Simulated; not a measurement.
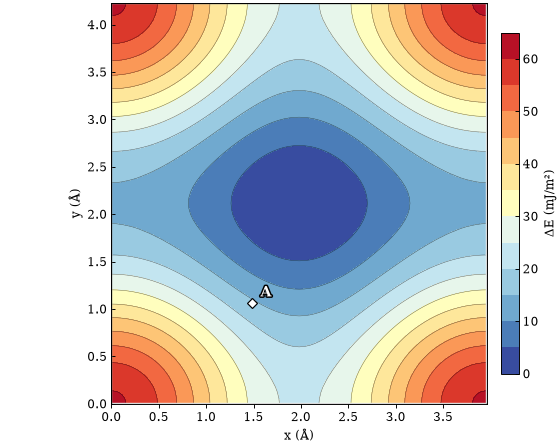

A bilayer of two GeSe sheets (8 atoms in the cell). 
- The upper layer of a bilayer is slid over the lower one; relaxed at each slide: nothing; the origin of the map has Se6 above Se3; the distance between the facing planes is held at 3.71 Å.
- Places are given modulo a cell vector. The map is drawn in real space over the plane of the slide.
- The grid has 8 × 8 points; 25 points were computed and 39 follow by symmetry.
- Energies are in mJ/m², from the lowest grid point.
- At a held distance the lowest stacking need not be the one that binds best once the distance relaxes.
- Computed with an electronic-structure code, DFT PBE+D3(BJ), scalar-relativistic, plane waves, PAW. Settings: cutoff 420 eV, k-mesh 7×6×1, gaussian smearing 0.05 eV, no spin polarisation.

In the figure: filled contours, the outline of one cell of the plane, the point A. Between grid points the surface is interpolated.

Which way does the force act at A, and how strong is it?

Answer. A, at (3/8, 2/8) of the cell vectors, is not a stationary point. The computed force is 0.024 eV/Å in the plane, pointing up and right in the picture (components 0.013 and 0.020 eV/Å, for the cell of 16.78 Å², or 23 mJ/m² for each Å).

PAW datasets: the set soft_1.

The run behind this (8 atoms in its input) took 14 min (wall time) on 2 threads of Arm Neoverse V2. Command: `dft run input.yaml --threads 2 --pin off --max-ram 6144MiB --backend cpu --events-out ev --progress --plain --runs-dir out`. The host was shared with other jobs. The program was a development build.
